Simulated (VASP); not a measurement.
System: CdI2-type ZrSe$_{2}$, space group P-3m1 (No. 164), 3 atoms in the cell; a = 3.739 Å, c = 6.032 Å (hexagonal axes). Starting point: PBE, VASP PAW PBE potentials, release 64 (Zr_sv_GW, Se_GW), no spin polarisation, no spin-orbit coupling, 6×6×3 k mesh, 500 eV cutoff, Gaussian smearing of 0.01 eV (VASP 6.6.1). Many-body step: G0W0 with GW iterations 1, cutoff of the response function 150 eV, frequency points 48 and empty bands 289.

In PBE the smallest gap over these k points is 0.12 eV, with direct gaps of 0.92 eV at Γ, 1.29 eV at (0.50, 0.00, 0.33) and 1.81 eV at M.

### What does G0W0 give?

Over the k points that were corrected, the smallest gap goes from 0.12 eV in PBE (Γ to (0.50, 0.00, 0.33)) to 0.94 eV in G0W0 (Γ to (0.50, 0.00, 0.33)), a change of +0.82 eV. Counted from the valence top, the lowest empty level moves by +1.00 eV at Γ, +0.82 eV at (0.50, 0.00, 0.33) and +0.83 eV at M; over the 17 points that were corrected the shifts run from +0.82 to +1.03 eV: a spread of 0.21 eV on a mean of 0.91 eV, so one scissor shift describes this level only roughly. The top filled level also moves against the valence top, by −0.14 eV at K. The quasiparticle weight (renormalisation factor) lies between 0.74 and 0.76 for the top filled and first empty levels.

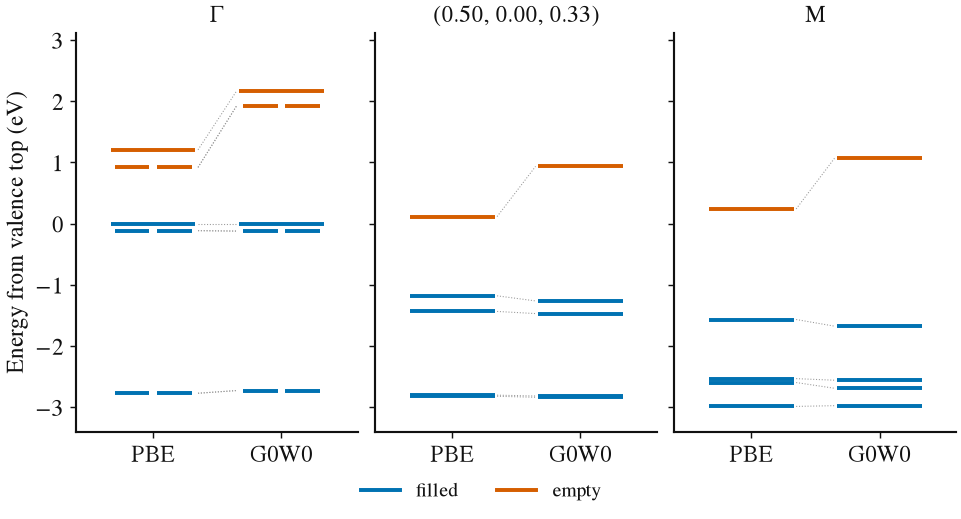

Levels at Γ, (0.50, 0.00, 0.33) and M in PBE and in G0W0, each set counted from its own valence top. Degenerate partners of corrected states are drawn at the same energy.

| k point | PBE direct gap (eV) | G0W0 direct gap (eV) |
| --- | --- | --- |
| Γ | 0.92 | 1.92 |
| (0.50, 0.00, 0.33) | 1.29 | 2.20 |
| M | 1.81 | 2.75 |

Bands, screening cutoff and mesh are small and nothing is extrapolated, so the quasiparticle values aren't converged. An odd mesh through Γ misses points on the zone boundary, where band edges often lie. Spin-orbit coupling is left out, which matters for Se. The cell was derived from a database entry in an earlier step, so it needn't be the measured one.

The VASP run behind this (3 atoms in its input) took 16 min of wall time on 4 MPI ranks of AMD EPYC 9R14 (Zen 4). Command: `mpirun -np 4 vasp_std > vasp.out`. The host was shared, so the time is rough.
